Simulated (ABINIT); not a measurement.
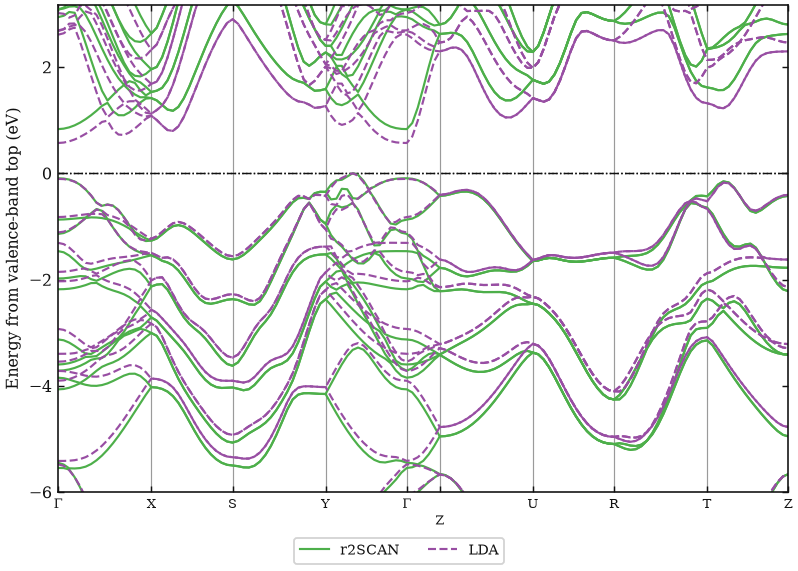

Band structures of GeSe, space group Pnma, 8 atoms in the cell (a = 10.79 Å, b = 3.82 Å, c = 4.38 Å, α = 90.00°, β = 90.00°, γ = 90.00°), by two methods on the same cell. Each is counted from its own valence-band top.

Question: What changes from one method to the other?

Answer: r2SCAN gives a gap of 0.83 eV along the path and LDA gives a gap of 0.57 eV along the path. Over the top 3 filled bands the two differ by 0.05 eV on average.

Settings. r2SCAN: JTH PAW PBE v2.0, no spin polarisation, no spin-orbit coupling, 2×4×3 k mesh, 707 eV cutoff, Fermi-Dirac smearing of 0.05 eV (ABINIT 10.8.3 (patched build)). LDA: JTH PAW LDA v2.0, no spin polarisation, no spin-orbit coupling, 3×6×5 k mesh, 599 eV cutoff, Fermi-Dirac smearing of 0.05 eV (ABINIT 10.8.3 (patched build)).

In reduced coordinates of the cell that was run, X is (0, 0.5, 0), S is (0, 0.5, 0.5), Y is (0, 0, 0.5), Z is (0.5, 0, 0), U is (0.5, 0.5, 0), R is (0.5, 0.5, 0.5) and T is (0.5, 0, 0.5). Bands are joined in order of energy. Spin-orbit coupling is left out, which matters for Se and Ge. LDA, GGA and most meta-GGA functionals understate gaps. r2SCAN: the k mesh is coarse, so the values aren't converged. r2SCAN: the PAW data sets were made with another functional.

Wall time of the runs with 8 atoms in the input: r2SCAN band structure, 21 min on 4 MPI ranks; LDA band structure, 25 min on one thread. They ran on Arm Neoverse V2. Launch command of the longer: `abinit run.abi > log 2>&1`. The times give a sense of scale, and aren't a controlled comparison. The hosts were shared with other jobs.
